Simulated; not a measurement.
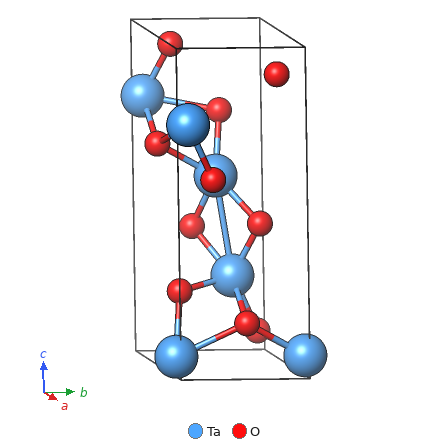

System: Ta₂O₅, space group C2 (No. 5). The picture shows the cell.

Structure:
```
CELL_PARAMETERS angstrom
-3.01406 2.56465 -0.00805
-3.01406 -2.56465 -0.00805
0.54690 0.00000 10.16595
ATOMIC_POSITIONS crystal
Ta 0.91857 0.99385 0.06334
Ta 0.41857 0.49385 0.56334
Ta 0.50615 0.58143 0.26956
Ta 0.00615 0.08143 0.76956
O 0.69082 0.10711 0.24036
O 0.19082 0.60711 0.74036
O 0.24340 0.36600 0.39628
O 0.74340 0.86600 0.89628
O 0.97317 0.52683 0.16645
O 0.47317 0.02683 0.66645
O 0.13400 0.25660 0.93662
O 0.63400 0.75660 0.43662
O 0.39289 0.80918 0.09254
O 0.89289 0.30918 0.59254
```

Calculation: rigid slide of a crystal across a plane by tilting cell vector c, one fault a cell, unrelaxed, by plane-wave density functional theory with PAW datasets, free energies less that of the undisturbed cell; scalar-relativistic. Level: r2SCAN, no spin polarisation.

- wave cutoff: 500 eV
- k mesh: 6×6×3
- occupations: Gaussian
- smearing width: 0.05 eV
- k shift: (0, 0, 0) (mesh steps)
- start: relaxed
- height of the cut: 0 (fraction of cell vector c)
- slip vector: (0, 1) (multiples of cell vectors a and b)

Predict the fault energy and shear traction against slip. The slip takes the values 0.0, 0.2, 0.4, 0.6, 0.8.

The highest fault energy among the points, a lower bound to the barrier to rigid slip along this vector, is 5730 mJ/m² at slip 0.4; no local minimum, hence no metastable fault, shows among the points. The shear traction goes from 0 GPa at slip 0.0 to −8 GPa at 0.8, not monotonically, with a high of 76 GPa at 0.2 and a low of −37 GPa at 0.4.

```json
{"slip (fraction of the slip vector)": "0.0", "fault energy (mJ/m²)": "0.0", "shear traction (GPa)": "0"}
{"slip (fraction of the slip vector)": "0.2", "fault energy (mJ/m²)": "3426.8", "shear traction (GPa)": "76"}
{"slip (fraction of the slip vector)": "0.4", "fault energy (mJ/m²)": "5728.2", "shear traction (GPa)": "-37"}
{"slip (fraction of the slip vector)": "0.6", "fault energy (mJ/m²)": "1955.4", "shear traction (GPa)": "-32"}
{"slip (fraction of the slip vector)": "0.8", "fault energy (mJ/m²)": "923.7", "shear traction (GPa)": "-8"}
```

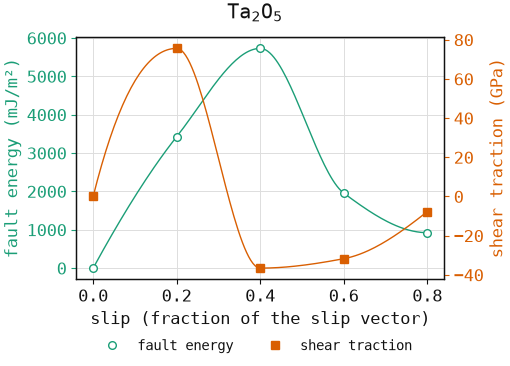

Note: atoms far too close at some points of the scan; odd k mesh can miss points on the zone edge.

Cost: 5 of the runs behind this (r2SCAN single point; inputs of 14 atoms) took 28 to 69 s of wall time each (median 51 s), on 2 threads of Arm Neoverse V2. Launch command: `dft run input.yaml --threads 2 --pin off --max-ram 5120MiB --backend cpu --events-out ev --progress --plain --runs-dir out`. The hosts were shared with other jobs. The program was a development build.
